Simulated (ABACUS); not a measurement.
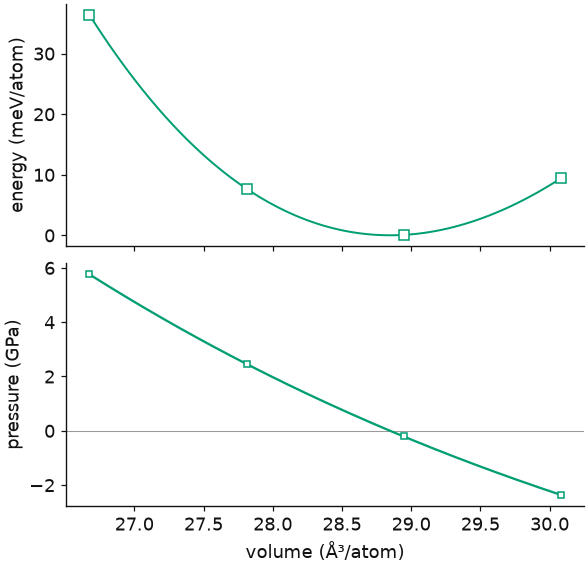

Caption: Energy and pressure against volume for Bi₂Se₃, space group R-3m (No. 166).

A third-order Birch–Murnaghan fit gives V0 = 28.85 Å³/atom, B0 = 61.7 GPa and B′ = 4.5. The energy is 36.40 meV/atom at volume 26.68 Å³/atom and 9.39 meV/atom at 30.08 Å³/atom; the lowest computed point is at volume 28.95 Å³/atom (0.06 meV/atom), and no other minimum shows. The pressure falls from 5.76 GPa at volume 26.68 Å³/atom to −2.36 GPa at 30.08 Å³/atom, and changes sign near 28.9 Å³/atom.

Computed with ABACUS 3.10.1: DFT in plane waves or numerical atomic orbitals with pseudopotentials, no spin polarisation; energies at scaled volumes of the given cell, shape and fractions fixed, counted from the fit's minimum, third-order Birch-Murnaghan fit. Level: PBEsol.

| setting | value |
| --- | --- |
| k mesh | 6×6×6 |
| occupations | Fermi–Dirac |
| smearing width | 0.05 eV |
| potentials | PseudoDojo NC SR 0.4.1 PBE standard |
| wave cutoff | 1361 eV |
| density cutoff | 5442 eV |
| program settings | basis DZP |

The given structure:
```cif
data_structure
_symmetry_space_group_name_H-M 'P 1'
_symmetry_Int_Tables_number 1
_cell_length_a 9.8405
_cell_length_b 9.8405
_cell_length_c 9.8405
_cell_angle_alpha 24.304
_cell_angle_beta 24.304
_cell_angle_gamma 24.304
_cell_volume 141.89
loop_
_atom_site_label
_atom_site_type_symbol
_atom_site_fract_x
_atom_site_fract_y
_atom_site_fract_z
_atom_site_occupancy
Bi1 Bi 0.59920 0.59920 0.59920 1
Bi2 Bi 0.40080 0.40080 0.40080 1
Se1 Se 0.78830 0.78830 0.78830 1
Se2 Se 0.21170 0.21170 0.21170 1
Se3 Se 0.00000 0.00000 0.00000 1
```

Keep in mind: home made orbitals; spin-orbit coupling left out, heavy elements; the atomic fractions, and in a volume scan the shape, are frozen while scaling, which makes layered, chain and framework solids too stiff.

Cost: 5 timed runs behind this (PBEsol equation of state; inputs of 5 atoms) took 33 s to 2.4 min of wall time each (median 36 s), on 4 MPI ranks of AMD EPYC 7R43 (Zen 3). Launch command: `OMP_NUM_THREADS=1 mpirun -np 4 abacus > log`. The hosts were shared, so the times are rough.
